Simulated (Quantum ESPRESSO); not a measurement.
## CsSnBr3: band-structure run (part 3 of 3)

CsSnBr3 (Pm-3m, 5 atoms in the cell); Kohn-Sham DFT of a periodic cell, r2SCAN, SG15 PBE 1.2, no spin polarisation (Quantum ESPRESSO 7.5); cutoff 952.4 eV, 5×5×5 k-mesh, fermi-dirac of 0.05 eV. The structure derives from a Materials Project entry.

Geometry of the input (Å; fractional positions):
```
5.8390  0.0000  0.0000
0.0000  5.8390  0.0000
0.0000  0.0000  5.8390
Cs 0.0000  0.0000  0.0000
Sn 0.5000  0.5000  0.5000
Br 0.0000  0.5000  0.5000
Br 0.5000  0.5000  0.0000
Br 0.5000  0.0000  0.5000
```

What the program printed, continued:
```
   -18.4700 -17.4903 -17.4848 -17.4576 -17.4576 -17.4574 -11.5963 -11.4154
   -11.3126  -4.7583  -4.7576  -4.7376  -3.7559  -0.2465   0.0376   0.6158
     0.9152   1.1145   1.5128   1.5735   1.6645   2.4562   6.2792   7.8280
     7.9872   8.8982   9.3603   9.4581  10.1642  10.2432  10.5446

          k = 0.2000-0.4000 0.4000 ( 13295 PWs)   bands (ev):

   -18.4695 -17.4875 -17.4819 -17.4577 -17.4576 -17.4576 -11.5217 -11.4265
   -11.3822  -4.7709  -4.7679  -4.7473  -4.1165  -0.0482   0.5518   0.7203
     0.8460   0.9994   1.5581   1.5981   1.8538   3.0618   5.9782   6.1351
     7.7058   9.1967   9.6364   9.6575   9.9550  10.1614  10.6427

          k = 0.2000-0.4000-0.4000 ( 13295 PWs)   bands (ev):

   -18.4695 -17.4875 -17.4819 -17.4577 -17.4576 -17.4576 -11.5217 -11.4265
   -11.3822  -4.7709  -4.7679  -4.7473  -4.1165  -0.0482   0.5518   0.7202
     0.8460   0.9994   1.5581   1.5981   1.8538   3.0618   5.9782   6.1351
     7.7058   9.1967   9.6364   9.6576   9.9550  10.1614  10.6428

          k = 0.2000-0.4000-0.2000 ( 13298 PWs)   bands (ev):

   -18.4700 -17.4903 -17.4848 -17.4576 -17.4576 -17.4574 -11.5963 -11.4154
   -11.3126  -4.7583  -4.7576  -4.7376  -3.7559  -0.2465   0.0376   0.6158
     0.9152   1.1145   1.5128   1.5735   1.6645   2.4562   6.2792   7.8281
     7.9872   8.8982   9.3603   9.4581  10.1641  10.2429  10.5445

          k = 0.2000-0.2000 0.0000 ( 13289 PWs)   bands (ev):

   -18.4710 -17.4937 -17.4903 -17.4574 -17.4573 -17.4573 -11.7169 -11.3153
   -11.2708  -4.7564  -4.7446  -4.7406  -3.0349  -0.7838  -0.3570   0.2537
     1.1573   1.3304   1.4386   1.4408   1.6144   1.6414   7.8998   8.2238
     8.4120   8.7521   8.7546   9.0754   9.4070   9.8389   9.8614

          k = 0.2000-0.2000 0.2000 ( 13286 PWs)   bands (ev):

   -18.4707 -17.4903 -17.4903 -17.4574 -17.4574 -17.4574 -11.6825 -11.3143
   -11.3143  -4.7568  -4.7568  -4.7323  -3.3761  -0.3177  -0.3177   0.3892
     1.1118   1.1118   1.5851   1.6023   1.6023   1.6413   7.9924   8.0289
     8.0289   8.5640   8.9295   8.9295   9.8514   9.8514  10.0790

          k = 0.2000-0.2000 0.4000 ( 13298 PWs)   bands (ev):

   -18.4700 -17.4903 -17.4848 -17.4576 -17.4576 -17.4574 -11.5963 -11.4154
   -11.3126  -4.7583  -4.7576  -4.7376  -3.7559  -0.2465   0.0376   0.6158
     0.9152   1.1145   1.5128   1.5735   1.6645   2.4562   6.2792   7.8281
     7.9872   8.8982   9.3603   9.4581  10.1641  10.2431  10.5452

          k = 0.2000-0.2000-0.4000 ( 13298 PWs)   bands (ev):

   -18.4700 -17.4903 -17.4848 -17.4576 -17.4576 -17.4574 -11.5963 -11.4154
   -11.3126  -4.7583  -4.7576  -4.7376  -3.7559  -0.2465   0.0376   0.6158
     0.9152   1.1145   1.5128   1.5735   1.6645   2.4562   6.2792   7.8281
     7.9872   8.8982   9.3603   9.4581  10.1641  10.2429  10.5443

          k = 0.2000-0.2000-0.2000 ( 13286 PWs)   bands (ev):

   -18.4707 -17.4903 -17.4903 -17.4574 -17.4574 -17.4574 -11.6825 -11.3143
   -11.3143  -4.7568  -4.7568  -4.7323  -3.3761  -0.3177  -0.3177   0.3892
     1.1118   1.1118   1.5851   1.6023   1.6023   1.6413   7.9924   8.0289
     8.0289   8.5640   8.9295   8.9295   9.8514   9.8514  10.0790

          k = 0.4000 0.0000 0.0000 ( 13286 PWs)   bands (ev):

   -18.4708 -17.4954 -17.4865 -17.4575 -17.4575 -17.4572 -11.6588 -11.4139
   -11.2411  -4.7412  -4.7412  -4.7406  -3.1006  -0.7658  -0.7658   0.7178
     1.2691   1.2691   1.3006   1.4454   1.4454   2.1942   6.5789   8.4853
     9.0678   9.1346   9.2233   9.2234   9.5116  10.4543  10.4623

          k = 0.4000 0.0000 0.2000 ( 13277 PWs)   bands (ev):

   -18.4704 -17.4932 -17.4853 -17.4576 -17.4575 -17.4573 -11.6250 -11.4151
   -11.2805  -4.7529  -4.7432  -4.7374  -3.4505  -0.7188  -0.1283   0.6345
     1.0933   1.2413   1.3589   1.4118   1.6186   2.3487   6.4312   8.0917
     8.7875   9.0228   9.2010   9.3726   9.7830  10.2738  10.4292

          k = 0.4000 0.0000 0.4000 ( 13306 PWs)   bands (ev):

   -18.4698 -17.4910 -17.4819 -17.4577 -17.4575 -17.4575 -11.5376 -11.4280
   -11.3661  -4.7624  -4.7565  -4.7311  -3.8380  -0.6348   0.4993   0.7313
     1.0867   1.1933   1.2164   1.3245   1.8499   2.9765   6.1415   6.2886
     8.8412   9.3033   9.6443   9.9860  10.0770  10.2344  10.3414

          k = 0.4000 0.0000-0.4000 ( 13306 PWs)   bands (ev):

   -18.4698 -17.4910 -17.4819 -17.4577 -17.4575 -17.4575 -11.5376 -11.4280
   -11.3661  -4.7624  -4.7565  -4.7311  -3.8380  -0.6348   0.4993   0.7313
     1.0867   1.1933   1.2164   1.3245   1.8499   2.9765   6.1415   6.2886
     8.8412   9.3033   9.6444   9.9860  10.0771  10.2341  10.3417

          k = 0.4000 0.0000-0.2000 ( 13277 PWs)   bands (ev):

   -18.4704 -17.4932 -17.4853 -17.4576 -17.4575 -17.4573 -11.6250 -11.4151
   -11.2805  -4.7529  -4.7432  -4.7374  -3.4505  -0.7188  -0.1283   0.6345
     1.0933   1.2413   1.3589   1.4118   1.6186   2.3487   6.4312   8.0917
     8.7876   9.0228   9.2010   9.3726   9.7830  10.2741  10.4293

          k = 0.4000 0.2000 0.0000 ( 13277 PWs)   bands (ev):

   -18.4704 -17.4932 -17.4853 -17.4576 -17.4575 -17.4573 -11.6250 -11.4151
   -11.2805  -4.7529  -4.7432  -4.7374  -3.4505  -0.7188  -0.1283   0.6345
     1.0932   1.2413   1.3589   1.4118   1.6186   2.3487   6.4312   8.0917
     8.7875   9.0228   9.2010   9.3726   9.7829  10.2737  10.4292

          k = 0.4000 0.2000 0.2000 ( 13298 PWs)   bands (ev):

   -18.4700 -17.4903 -17.4848 -17.4576 -17.4576 -17.4574 -11.5963 -11.4154
   -11.3126  -4.7583  -4.7576  -4.7376  -3.7559  -0.2465   0.0376   0.6158
     0.9152   1.1145   1.5128   1.5735   1.6645   2.4562   6.2792   7.8280
     7.9872   8.8982   9.3603   9.4581  10.1641  10.2430  10.5445

          k = 0.4000 0.2000 0.4000 ( 13295 PWs)   bands (ev):

   -18.4695 -17.4875 -17.4819 -17.4577 -17.4576 -17.4576 -11.5217 -11.4265
   -11.3822  -4.7709  -4.7679  -4.7473  -4.1165  -0.0482   0.5518   0.7202
     0.8460   0.9994   1.5581   1.5981   1.8538   3.0618   5.9782   6.1351
     7.7058   9.1967   9.6364   9.6575   9.9550  10.1614  10.6428

          k = 0.4000 0.2000-0.4000 ( 13295 PWs)   bands (ev):

   -18.4695 -17.4875 -17.4819 -17.4577 -17.4576 -17.4576 -11.5217 -11.4265
   -11.3822  -4.7709  -4.7679  -4.7473  -4.1165  -0.0482   0.5518   0.7203
     0.8460   0.9994   1.5581   1.5981   1.8538   3.0618   5.9782   6.1351
     7.7058   9.1967   9.6364   9.6576   9.9550  10.1614  10.6427

          k = 0.4000 0.2000-0.2000 ( 13298 PWs)   bands (ev):

   -18.4700 -17.4903 -17.4848 -17.4576 -17.4576 -17.4574 -11.5963 -11.4154
   -11.3126  -4.7583  -4.7576  -4.7376  -3.7559  -0.2465   0.0376   0.6158
     0.9152   1.1145   1.5128   1.5735   1.6645   2.4562   6.2792   7.8281
     7.9872   8.8982   9.3603   9.4581  10.1641  10.2429  10.5443

          k = 0.4000 0.4000 0.0000 ( 13306 PWs)   bands (ev):

   -18.4698 -17.4910 -17.4819 -17.4577 -17.4575 -17.4575 -11.5376 -11.4280
   -11.3661  -4.7624  -4.7565  -4.7311  -3.8380  -0.6348   0.4993   0.7313
     1.0867   1.1933   1.2164   1.3245   1.8499   2.9765   6.1415   6.2886
     8.8412   9.3033   9.6444   9.9859  10.0771  10.2342  10.3416

          k = 0.4000 0.4000 0.2000 ( 13295 PWs)   bands (ev):

   -18.4695 -17.4875 -17.4819 -17.4577 -17.4576 -17.4576 -11.5217 -11.4265
   -11.3822  -4.7709  -4.7679  -4.7473  -4.1165  -0.0482   0.5518   0.7202
     0.8460   0.9994   1.5581   1.5981   1.8538   3.0618   5.9782   6.1351
     7.7057   9.1967   9.6364   9.6575   9.9550  10.1614  10.6428

          k = 0.4000 0.4000 0.4000 ( 13274 PWs)   bands (ev):

   -18.4690 -17.4819 -17.4819 -17.4577 -17.4577 -17.4577 -11.4802 -11.4240
   -11.4240  -4.7846  -4.7846  -4.7749  -4.4615   0.6268   0.6865   0.6865
     0.9006   0.9006   1.8332   1.8333   1.8762   3.5527   5.7156   5.7156
     6.0801   8.9618   9.4743   9.4743   9.5009  10.5411  10.5412

          k = 0.4000 0.4000-0.4000 ( 13274 PWs)   bands (ev):

   -18.4690 -17.4819 -17.4819 -17.4577 -17.4577 -17.4577 -11.4802 -11.4240
   -11.4240  -4.7846  -4.7846  -4.7749  -4.4615   0.6268   0.6865   0.6865
     0.9006   0.9006   1.8332   1.8333   1.8762   3.5527   5.7156   5.7156
     6.0801   8.9618   9.4743   9.4743   9.5009  10.5411  10.5413

          k = 0.4000 0.4000-0.2000 ( 13295 PWs)   bands (ev):

   -18.4695 -17.4875 -17.4819 -17.4577 -17.4576 -17.4576 -11.5217 -11.4265
   -11.3822  -4.7709  -4.7679  -4.7473  -4.1165  -0.0482   0.5518   0.7202
     0.8460   0.9994   1.5581   1.5981   1.8538   3.0618   5.9782   6.1351
     7.7057   9.1967   9.6364   9.6575   9.9550  10.1614  10.6431

          k = 0.4000-0.4000 0.0000 ( 13306 PWs)   bands (ev):

   -18.4698 -17.4910 -17.4819 -17.4577 -17.4575 -17.4575 -11.5376 -11.4280
   -11.3661  -4.7624  -4.7565  -4.7311  -3.8380  -0.6348   0.4993   0.7313
     1.0867   1.1933   1.2164   1.3245   1.8499   2.9765   6.1415   6.2886
     8.8412   9.3033   9.6444   9.9860  10.0770  10.2340  10.3414

          k = 0.4000-0.4000 0.2000 ( 13295 PWs)   bands (ev):

   -18.4695 -17.4875 -17.4819 -17.4577 -17.4576 -17.4576 -11.5217 -11.4265
   -11.3822  -4.7709  -4.7679  -4.7473  -4.1165  -0.0482   0.5518   0.7202
     0.8460   0.9994   1.5581   1.5981   1.8538   3.0618   5.9782   6.1351
     7.7057   9.1967   9.6364   9.6576   9.9550  10.1614  10.6428

          k = 0.4000-0.4000 0.4000 ( 13274 PWs)   bands (ev):

   -18.4690 -17.4819 -17.4819 -17.4577 -17.4577 -17.4577 -11.4802 -11.4240
   -11.4240  -4.7846  -4.7846  -4.7749  -4.4615   0.6268   0.6865   0.6865
     0.9006   0.9006   1.8332   1.8333   1.8762   3.5527   5.7156   5.7156
     6.0801   8.9618   9.4743   9.4743   9.5009  10.5411  10.5412

          k = 0.4000-0.4000-0.4000 ( 13274 PWs)   bands (ev):

   -18.4690 -17.4819 -17.4819 -17.4577 -17.4577 -17.4577 -11.4802 -11.4240
   -11.4240  -4.7846  -4.7846  -4.7749  -4.4615   0.6268   0.6865   0.6865
     0.9006   0.9006   1.8332   1.8333   1.8762   3.5527   5.7156   5.7156
     6.0801   8.9618   9.4743   9.4743   9.5009  10.5411  10.5412

          k = 0.4000-0.4000-0.2000 ( 13295 PWs)   bands (ev):

   -18.4695 -17.4875 -17.4819 -17.4577 -17.4576 -17.4576 -11.5217 -11.4265
   -11.3822  -4.7709  -4.7679  -4.7473  -4.1165  -0.0482   0.5518   0.7202
     0.8460   0.9994   1.5581   1.5981   1.8538   3.0618   5.9782   6.1351
     7.7057   9.1967   9.6364   9.6575   9.9550  10.1614  10.6430

          k = 0.4000-0.2000 0.0000 ( 13277 PWs)   bands (ev):

   -18.4704 -17.4932 -17.4853 -17.4576 -17.4575 -17.4573 -11.6250 -11.4151
   -11.2805  -4.7529  -4.7432  -4.7374  -3.4505  -0.7188  -0.1283   0.6345
     1.0932   1.2413   1.3589   1.4117   1.6186   2.3487   6.4312   8.0917
     8.7875   9.0228   9.2010   9.3726   9.7829  10.2737  10.4291

          k = 0.4000-0.2000 0.2000 ( 13298 PWs)   bands (ev):

   -18.4700 -17.4903 -17.4848 -17.4576 -17.4576 -17.4574 -11.5963 -11.4154
   -11.3126  -4.7583  -4.7576  -4.7376  -3.7559  -0.2465   0.0376   0.6158
     0.9152   1.1145   1.5128   1.5735   1.6645   2.4562   6.2792   7.8281
     7.9872   8.8982   9.3603   9.4581  10.1641  10.2429  10.5443

          k = 0.4000-0.2000 0.4000 ( 13295 PWs)   bands (ev):

   -18.4695 -17.4875 -17.4819 -17.4577 -17.4576 -17.4576 -11.5217 -11.4265
   -11.3822  -4.7709  -4.7679  -4.7473  -4.1165  -0.0482   0.5518   0.7202
     0.8460   0.9994   1.5581   1.5981   1.8538   3.0618   5.9782   6.1351
     7.7058   9.1967   9.6364   9.6576   9.9550  10.1614  10.6427

          k = 0.4000-0.2000-0.4000 ( 13295 PWs)   bands (ev):

   -18.4695 -17.4875 -17.4819 -17.4577 -17.4576 -17.4576 -11.5217 -11.4265
   -11.3822  -4.7709  -4.7679  -4.7473  -4.1165  -0.0482   0.5518   0.7203
     0.8460   0.9994   1.5581   1.5981   1.8538   3.0618   5.9782   6.1351
     7.7058   9.1967   9.6364   9.6576   9.9550  10.1614  10.6430

          k = 0.4000-0.2000-0.2000 ( 13298 PWs)   bands (ev):

   -18.4700 -17.4903 -17.4848 -17.4576 -17.4576 -17.4574 -11.5963 -11.4154
   -11.3126  -4.7583  -4.7576  -4.7376  -3.7559  -0.2465   0.0376   0.6158
     0.9152   1.1145   1.5128   1.5735   1.6645   2.4562   6.2792   7.8280
     7.9872   8.8982   9.3603   9.4581  10.1641  10.2429  10.5443

     the Fermi energy is     4.6143 ev

!    total energy              =    -241.80509777 Ry
     estimated scf accuracy    <          3.9E-09 Ry
     smearing contrib. (-TS)   =      -0.00000000 Ry
     internal energy E=F+TS    =    -241.80509777 Ry

     The total energy is F=E-TS. E is the sum of the following terms:
     one-electron contribution =    -102.74297742 Ry
     hartree contribution      =      65.01772741 Ry
     xc contribution           =     -36.14942668 Ry
     ewald contribution        =    -167.93042109 Ry

     convergence has been achieved in  24 iterations

     Forces acting on atoms (cartesian axes, Ry/au):

     atom    1 type  1   force =    -0.00000150    0.00000079   -0.00000680
     atom    2 type  2   force =     0.00000359   -0.00000218    0.00002335
     atom    3 type  3   force =     0.00000091   -0.00000022   -0.00000339
     atom    4 type  3   force =    -0.00000226   -0.00000092   -0.00000989
     atom    5 type  3   force =    -0.00000074    0.00000253   -0.00000327

     Total force =     0.000027     Total SCF correction =     0.000044
     SCF correction compared to forces is large: reduce conv_thr to get better values

     Computing stress (Cartesian axis) and pressure

          total   stress  (Ry/bohr**3)                   (kbar)     P=       -4.76
  -0.00003239  -0.00000000  -0.00000000           -4.76       -0.00       -0.00
  -0.00000000  -0.00003239  -0.00000000           -0.00       -4.77       -0.00
  -0.00000000  -0.00000000  -0.00003239           -0.00       -0.00       -4.77

=------------------------------------------------------------------------------=
   JOB DONE.
=------------------------------------------------------------------------------=
```

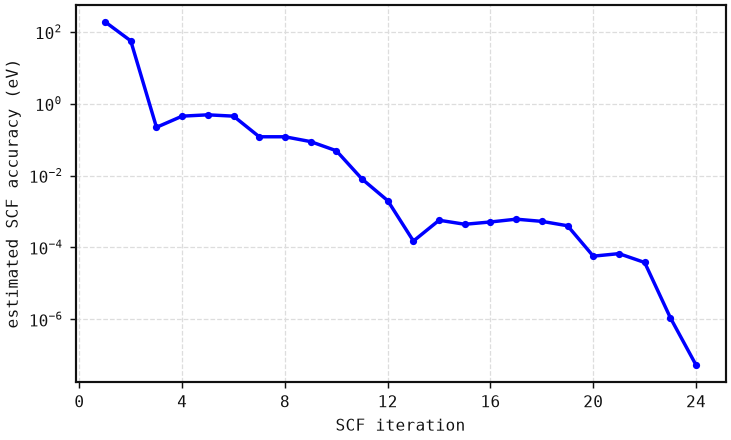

Convergence of the self-consistent field: estimated SCF accuracy against the iteration. The field takes 24 iterations in all.

Timing: the r2SCAN band structure behind this (5 atoms in its input) needed 19 min of wall time on 2 MPI ranks of Intel Xeon 6975P-C (Granite Rapids). The host was shared, so the time is rough.
